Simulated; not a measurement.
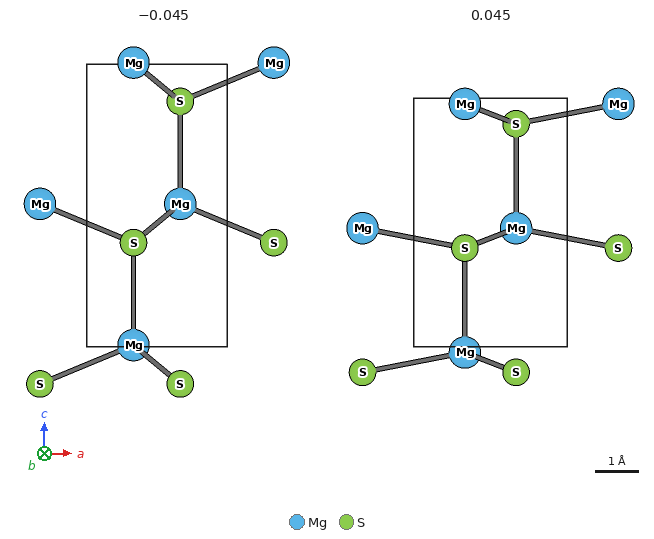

A crystal of MgS (set up in P6_3mc), under biaxial strain in the a–b plane (c and atoms relaxed), with energies (extrapolated to zero smearing) counted from the relaxed crystal, which is the row at zero. The picture shows the first and the last member. Style: ball-and-stick. Shown: the cell of the calculation, along the b axis.

Computed with an electronic-structure code: DFT PBEsol, scalar-relativistic, plane waves, PAW. (plane-wave cutoff 420 eV; k-point mesh 6 × 6 × 4; occupations gaussian; smearing width 0.02 eV; no spin polarisation; force threshold 0.008 eV/Å)

```csv
strain,energy (meV/atom),a (Å),c (Å),band gap (eV)
−0.045,26.58,3.847,6.708,3.34
−0.03,11.39,3.908,6.617,3.41
−0.015,2.71,3.968,6.521,3.45
0.0,0.00,4.029,6.415,3.30
0.015,2.64,4.089,6.302,3.12
0.03,?,?,?,?
0.045,19.63,4.210,5.902,2.75
```

Estimate the missing row from the others, and compare with the calculation.

Answer. A parabola through three neighbouring rows (0.0, 0.015, 0.045) gives, with Lagrange weights, (−0.3333)(0.00) + (1.0000)(2.64) + (0.3333)(19.63) = 9.18 meV/atom. The calculation gives 9.78 meV/atom (a = 4.150 Å, c = 6.160 Å). The estimate is 0.60 meV/atom too low. For the gap a parabola through the rows 0.0, 0.015, 0.045 gives 2.94 eV, and the calculation 2.93 eV (semilocal gaps, lower than measured ones as a rule). From the first member to the last: Mg–S 2.405 → 2.476 Å, Mg–S 2.434 → 2.479 Å.

The whole series:

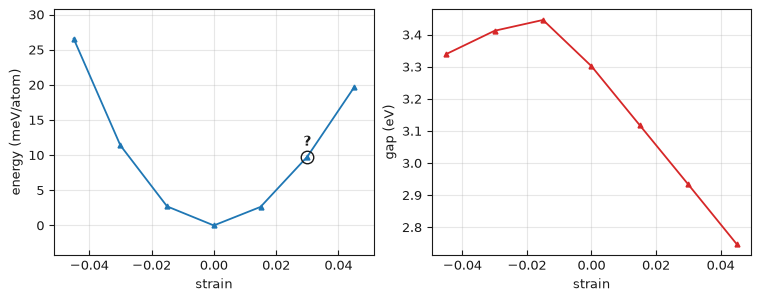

Wall time of the runs with 4 atoms in the input, where recorded: PBEsol single point, 2.9 s; PBEsol cell relaxation (6 runs), 11 to 23 s each. They ran on one thread of Arm Neoverse V2. Launch command: `dft run input.yaml --threads 1 --pin off --max-ram 2560MiB --backend cpu --events-out ev --progress --plain --runs-dir out`. This isn't a like-for-like benchmark. The hosts were shared with other jobs. The program was a development build.
